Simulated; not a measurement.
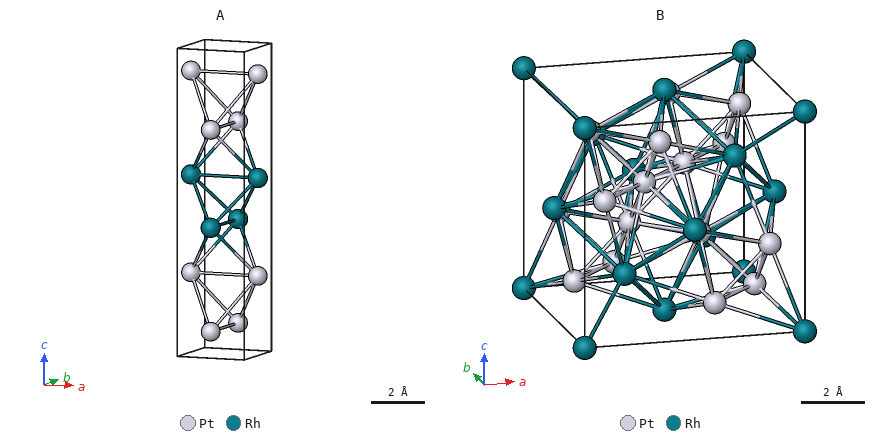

Two structures of Pt$_{2}$Rh, each relaxed to rest (conventional cells in solid outline, small ones repeated, not to one scale). Method: DFT PBE, scalar-relativistic, plane waves, PAW, without spin polarisation.

### Identify the two structures.

A: 6 atoms a cell on a primitive tetragonal lattice, P4/nmm. B: cubic Laves phase (C15, MgCu₂ type), Fd-3m.

### Which polymorph is favoured?

A is lower, by 420 meV/atom at this level of theory (energies at zero smearing). Volumes: A 15.1, B 16.4 Å³/atom.

One or both may be structure types tried for this composition rather than known phases.

Of two timed runs behind this (PBE cell relaxation), the shorter needed 62 s of wall time and the longer 95 s, on 1 to 2 threads of Arm Neoverse V1 or Arm Neoverse V2. Shared hosts; development build.
